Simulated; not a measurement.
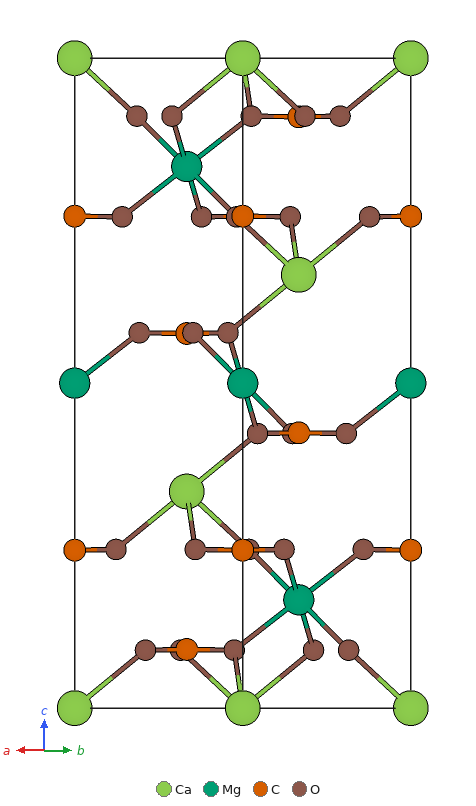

The figure gives a ball-and-stick picture of the atoms, viewed along [110]. Atoms at the boundary of the conventional unit cell (the box) are drawn once for each face, edge or corner they touch.

The cell measures a = 4.797 Å, b = 4.797 Å, c = 16.069 Å, α = 90.00°, β = 90.00°, γ = 120.00°.

The composition is CaMgC2O6.

**What lattice type does the structure have?**

Rhombohedral (trigonal R) lattice; the crystal system is trigonal.

**How many neighbours does O have, and of what kind?**

One Ca, one Mg and one C in a distorted trigonal planar arrangement (about 2.4 Å to Ca, 2.1 Å to Mg, 1.3 Å to C).

**In how many dimensions do the bonds extend?**

With all bonds counted the structure is a three-dimensional framework. Leaving out the bonds to Ca, what remains is MgC2O6 layers parallel to (001).

Shown is a measured structure from the Crystallography Open Database, scaled to 98.8 % of the listed volume, as it stood before any relaxation. It went into a calculation with the program.

At this level of theory the cell isn't at rest (compressed, at 7 GPa and force components up to 1.1 eV/Å), so its distances can differ from those at equilibrium, the more so the softer the solid.

Run time: the run behind this (10 atoms in its input) needed 2.7 min of wall time on one thread (processor not recorded). The program was a development build.
